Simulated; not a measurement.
A series of calculations on CsI

**1. Vibrations**

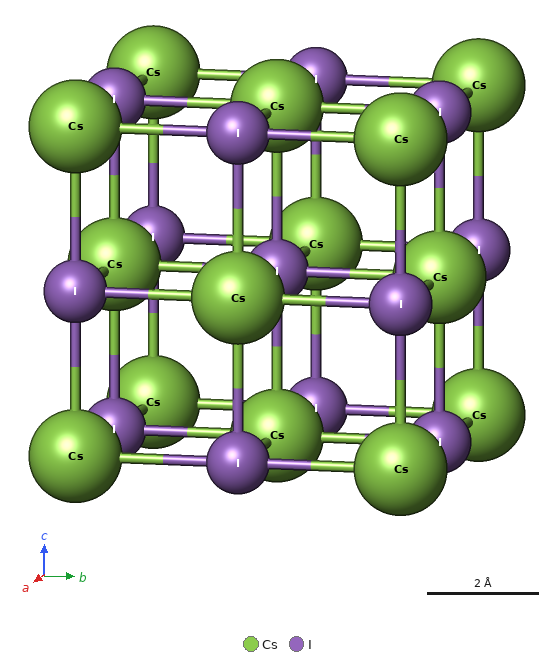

Phonons of solid CsI relaxed at 42 GPa, space group Fm-3m (No. 225), at the zone centre. Style: ball-and-stick. Shown: the conventional cell (4 times the calculation's cell), slightly off an axis. Lengths and directions refer to the drawn axes.

These are results of DFT PBEsol, scalar-relativistic, plane waves, PAW, not measurements.

Input
```yaml
crystal:
  lattice:
    - [0.0, 3.0344181715, 3.0344181715]
    - [3.0344181715, 0.0, 3.0344181715]
    - [3.0344181715, 3.0344181715, 0.0]
  atoms:
    - { symbol: Cs, position: [0.0, 0.0, 0.0] }
    - { symbol: I, position: [0.5, 0.5, 0.5] }
basis:
  ecutwfc: 420
kpoints:
  mp_grid: { grid: [6, 6, 6] }
hamiltonian:
  xc: pbesol
scf:
  occupations: { method: fixed }
output:
  eigenvalues: true
phonons:
  method: dfpt
  dielectric: true
  rigid_motions: translations
  eigenvectors: true
```

Frequencies are those without the non-analytic (LO–TO) term.

### Which optical modes does it have, at what frequencies, and is it stable there?

The calculation's cell holds 2 atoms, so there are 3 optical modes, in 1 level. The optical modes span T₁u. No level is unstable.

| level | symmetry | frequency (cm⁻¹) | activity |
| --- | --- | --- | --- |
| 1 | T₁u | 179 | infrared-active |

The displacement patterns (one member of each degenerate set):

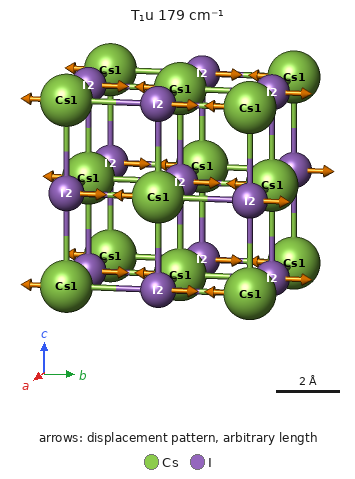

**2. One mode**

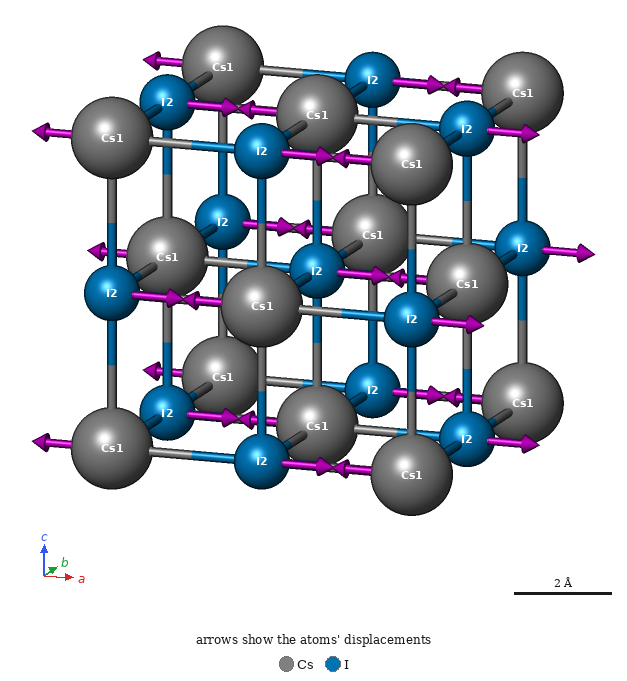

One vibrational mode of solid CsI relaxed at 14 GPa at the zone centre. The purple arrows give the relative displacements of the atoms. The picture is a ball-and-stick view of the conventional cell (4 times the calculation's cell), seen slightly off an axis. Lengths and directions refer to the drawn axes.

These are results of DFT PBEsol, scalar-relativistic, plane waves, PAW, not measurements. (plane-wave cutoff 420 eV; k-point mesh 6 × 6 × 6; occupations fixed; target pressure 14 GPa; no spin polarisation)

Frequencies are those without the non-analytic (LO–TO) term.

**Give the symmetry, activity and frequency of this mode.**

This is the T₁u mode (triply degenerate; one member of the set is drawn) at 140 cm⁻¹, the only optical level, infrared-active by symmetry. The I sublattice moves against the Cs sublattice, along a; it stretches short Cs–I bonds (3.30 Å); the kinetic energy is shared as I 51 %, Cs 49 %. Its infrared intensity is 1.5 (D/Å)²/amu for the set. The value is the transverse one; the longitudinal partner lies at 152 cm⁻¹.

**3. One mode**

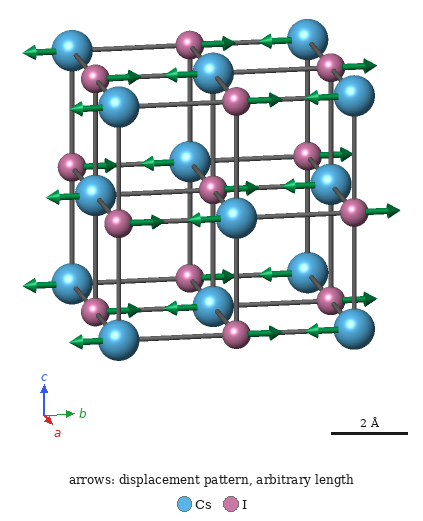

One vibrational mode of crystalline CsI relaxed at 22 GPa at the zone centre. Displacements are drawn as green arrows; their common scale and sign are arbitrary. Style: ball-and-stick. Shown: the conventional cell (4 times the calculation's cell), slightly off an axis. Lengths and directions refer to the drawn axes.

These are results of DFT PBEsol, scalar-relativistic, plane waves, PAW, not measurements.

Input
```yaml
crystal:
  lattice:
    - [0.0, 3.1963853002, 3.1963853002]
    - [3.1963853002, 0.0, 3.1963853002]
    - [3.1963853002, 3.1963853002, 0.0]
  atoms:
    - { symbol: Cs, position: [0.0, 0.0, 0.0] }
    - { symbol: I, position: [0.5, 0.5, 0.5] }
basis:
  ecutwfc: 420
kpoints:
  mp_grid: { grid: [6, 6, 6] }
hamiltonian:
  xc: pbesol
scf:
  occupations: { method: fixed }
output:
  eigenvalues: true
phonons:
  method: dfpt
  dielectric: true
  rigid_motions: translations
  eigenvectors: true
```

Frequencies are those without the non-analytic (LO–TO) term.

Q: Describe the mode and give its frequency.

A: This is the T₁u mode (triply degenerate; one member of the set is drawn) at 4.72 THz, the only optical level, infrared-active by symmetry. The I sublattice moves against the Cs sublattice, along b; it stretches short Cs–I bonds (3.20 Å); the kinetic energy is shared as I 51 %, Cs 49 %. Its infrared intensity is 1.6 (D/Å)²/amu for the set. The value is the transverse one; the longitudinal partner lies at 169 cm⁻¹.

**4. Softest mode**

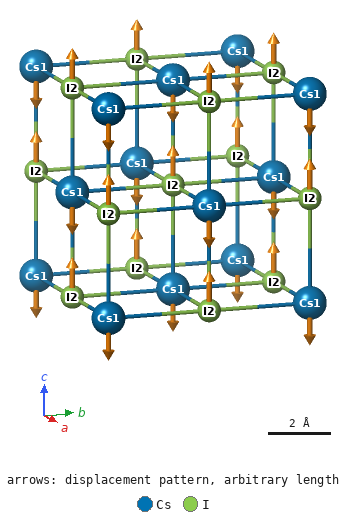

The lowest optical mode of crystalline CsI relaxed at 6 GPa, space group Fm-3m (No. 225), at the zone centre. Displacements are drawn as orange arrows; their common scale and sign are arbitrary. A ball-and-stick model of the conventional cell (4 times the calculation's cell), seen slightly off an axis. Lengths and directions refer to the drawn axes.

Theory: DFT PBEsol, scalar-relativistic, plane waves, PAW.

Input
```yaml
crystal:
  lattice:
    - [0.0, 3.4776593076, 3.4776593076]
    - [3.4776593076, 0.0, 3.4776593076]
    - [3.4776593076, 3.4776593076, 0.0]
  atoms:
    - { symbol: Cs, position: [0.0, 0.0, 0.0] }
    - { symbol: I, position: [0.5, 0.5, 0.5] }
basis:
  ecutwfc: 420
kpoints:
  mp_grid: { grid: [6, 6, 6] }
hamiltonian:
  xc: pbesol
scf:
  occupations: { method: fixed }
output:
  eigenvalues: true
phonons:
  method: dfpt
  dielectric: true
  rigid_motions: translations
  eigenvectors: true
```

Frequencies are those without the non-analytic (LO–TO) term.

### Is this crystal at a minimum with respect to the drawn distortion?

Yes: this softest mode has a real frequency, and so have all others here. That speaks for this wave vector alone: the rest of the zone isn't judged here. This is the T₁u mode (triply degenerate; one member of the set is drawn) at 3.31 THz, the only optical level, infrared-active by symmetry. The I sublattice moves against the Cs sublattice, along c; it stretches short Cs–I bonds (3.48 Å); the kinetic energy is shared as I 51 %, Cs 49 %. Its infrared intensity is 1.5 (D/Å)²/amu for the set. The value is the transverse one; the longitudinal partner lies at 126 cm⁻¹.

Run times: 4 timed runs behind this (PBEsol phonon) needed 35 to 53 s of wall time each, on one thread (processor not recorded). The program was a development build.
